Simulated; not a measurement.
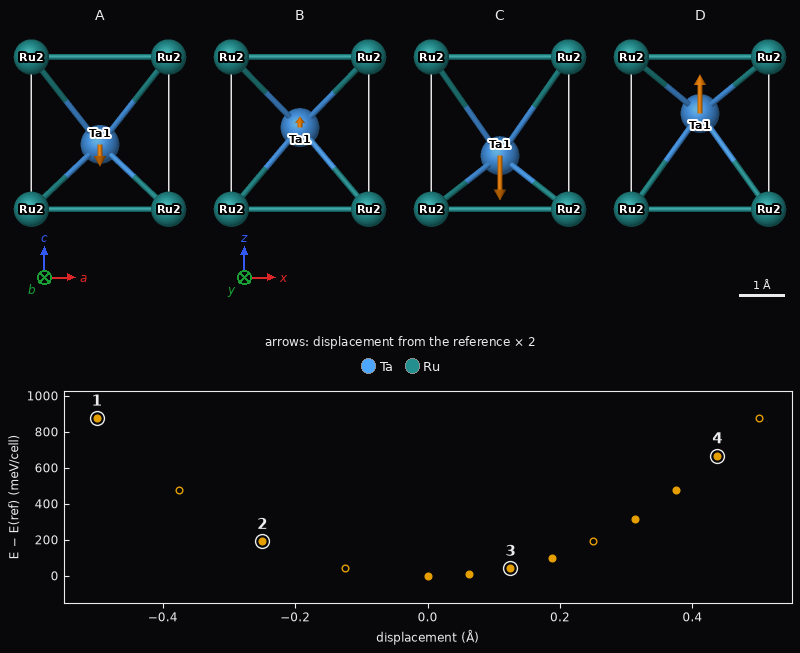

A crystal of TaRu (P4/mmm): the whole Ta sublattice is shifted rigidly, along Cartesian [0 0 1], all else fixed. The frames are shuffled; the numbered points of the plot belong to them. Hollow markers are points alike by symmetry, not computed again. A ball-and-stick model of the cell of the calculation, seen along the b axis. Orange arrows: displacements from the reference.

The calculation used an electronic-structure code, DFT r2SCAN, scalar-relativistic, plane waves, PAW. Set-up: plane-wave cutoff 500 eV; k-point mesh 16 × 16 × 14; occupations gaussian; smearing width 0.15 eV; no spin polarisation. Energies (free energies at the smearing named) are counted from the cell as listed in its source, which wasn't relaxed.

### Which frame belongs to which numbered point?

Point 1 is frame C (the displacement −0.50 Å, 877 meV/cell); 2 is frame A (the displacement −0.25 Å, 191 meV/cell); 3 is frame B (the displacement 0.125 Å, 42 meV/cell); 4 is frame D (the displacement 0.4375 Å, 667 meV/cell). Of the computed points the lowest is at the displacement 0.00 Å, 0 meV/cell. A fit over the points gives a curvature at zero of about 5.3 eV/Å² per cell. The well is symmetric. At the highest point the shortest interatomic distance is 2.47 Å, against 2.74 Å in the reference. The distortion takes the space group from P4/mmm to P4mm.

Run times: 8 of the runs behind this (r2SCAN single point; inputs of 2 atoms) took 61 to 92 s of wall time each (median 82 s), on one thread of Intel Xeon at 2.5 GHz (Skylake/Cascade Lake). Launch command: `dft run input.yaml --threads 1 --pin off --max-ram 2560MiB --backend cpu --events-out ev --progress --plain --runs-dir out`. The hosts were shared with other jobs. The program was a development build.
